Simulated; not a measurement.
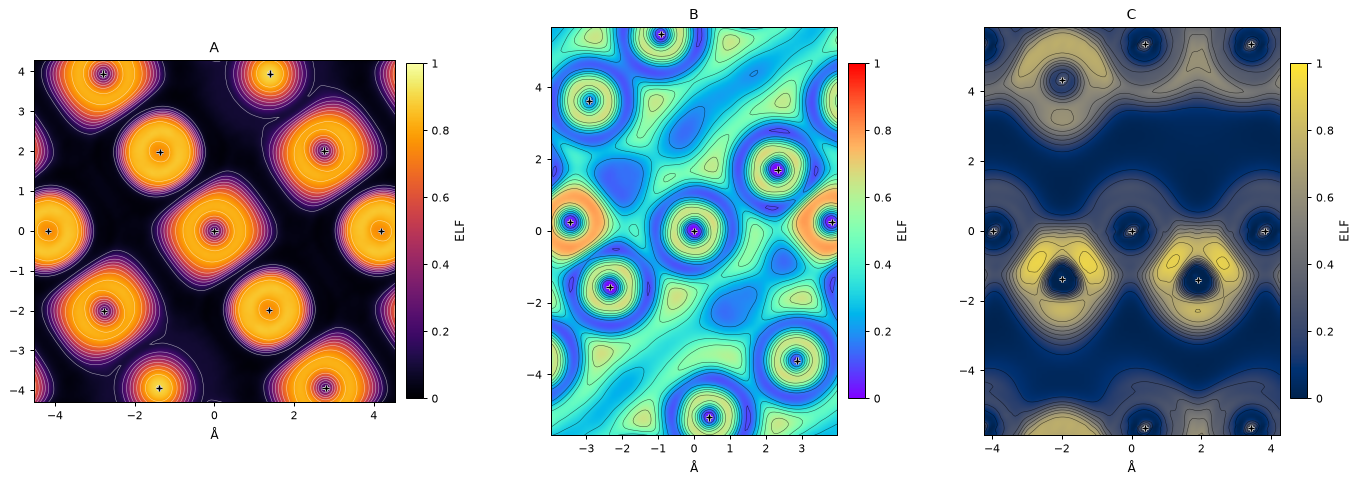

The electron localisation function of 3 systems, each on a plane through atoms (crosses mark nuclei in the plane).

The calculation used DFT PBE, scalar-relativistic, plane waves, PAW.

System 1: Ti₁₈C (cell with a defect), the (101̄) plane of the calculation cell. Computed without spin polarisation.

System 2: Ga₈AsP₆ (cell with a defect), the (101̄) plane of the calculation cell. Computed without spin polarisation.

```
CELL_PARAMETERS angstrom
0.00000 5.50512 -5.50512
5.50512 5.50512 0.00000
5.50512 0.00000 -5.50512
ATOMIC_POSITIONS crystal
Ga 0.51227 0.51900 0.94972
Ga 0.50141 0.99085 0.01689
Ga 0.00380 0.50146 0.00380
Ga 0.00380 0.99093 0.00380
Ga 0.49035 0.45560 0.49035
Ga 0.49035 0.06371 0.49035
Ga 0.94972 0.51900 0.51227
Ga 0.01689 0.99085 0.50141
As 0.39687 0.85313 0.39687
P 0.87470 0.36539 0.37740
P 0.87470 0.88251 0.37740
P 0.37740 0.36539 0.87470
P 0.37740 0.88251 0.87470
P 0.87900 0.37100 0.87900
P 0.87633 0.87367 0.87633
```

System 3: Ca₁₅MnO₁₆ (cell with a defect), the (11̄0) plane of the calculation cell. Spin-polarised.

```
CELL_PARAMETERS angstrom
-4.83079 4.83079 -4.83079
4.83079 -4.83079 -4.83079
-4.83079 -4.83079 4.83079
ATOMIC_POSITIONS crystal
Mn 0.00000 0.25000 0.75000
Ca 0.75176 0.25000 0.99824
Ca 0.50000 0.25000 0.25000
Ca 0.24824 0.00176 0.75000
Ca 0.24824 0.25000 0.50176
Ca 0.00000 0.00176 0.99824
Ca 0.75176 0.00176 0.25351
Ca 0.50000 0.75000 0.75000
Ca 0.50351 0.00176 0.50176
Ca 0.24824 0.74649 0.99824
Ca 0.00000 0.75000 0.25000
Ca 0.75176 0.49824 0.75000
Ca 0.75176 0.75351 0.50176
Ca 0.49649 0.49824 0.99824
Ca 0.24824 0.49824 0.24649
Ca 0.00000 0.49824 0.50176
O 0.75505 0.25000 0.50505
O 0.50000 0.25000 0.75000
O 0.24495 0.25000 0.99495
O 0.00000 0.00505 0.50505
O 0.00000 0.25000 0.25000
O 0.75505 0.00505 0.75000
O 0.50000 0.00000 0.00000
O 0.25000 0.75000 0.50000
O 0.25000 0.00000 0.25000
O 0.00000 0.75000 0.75000
O 0.75000 0.75000 0.00000
O 0.50000 0.50000 0.50000
O 0.50000 0.75000 0.25000
O 0.24495 0.49495 0.75000
O 0.00000 0.49495 0.99495
O 0.75000 0.50000 0.25000
```

Question: Match each panel to its system.

Answer: Panel A is system 3, Ca₁₅MnO₁₆: the plane holds Mn, Ca and O. Mn–O (2.37 Å): the ELF peaks at about 0.80 in the valence shell of O, 0.6 Å from its nucleus, and is about 0.15 at the midpoint: no localised pair shows between them. Panel B is system 1, Ti₁₈C: the plane holds Ti and C. Ti–C (2.10 Å): the ELF peaks at about 0.75 in the valence shell of C, 0.7 Å from its nucleus, and is about 0.25 at the midpoint. Panel C is system 2, Ga₈AsP₆: the plane holds Ga, As and P. Ga–P (2.37 Å): the ELF peaks at about 0.90 in the valence shell of P, 0.9 Å from its nucleus, and is about 0.80 at the midpoint.

Time and hardware: 3 timed runs behind this (PBE relaxation; inputs of 15 to 32 atoms) took 36 s to 21 min of wall time each, on 4 threads of Arm Neoverse V1. Launch command of the longest: `dft run input.yaml --threads 4 --pin off --max-ram 8192MiB --backend cpu --events-out ev --progress --plain --runs-dir out`. The hosts were shared with other jobs. The program was a development build.
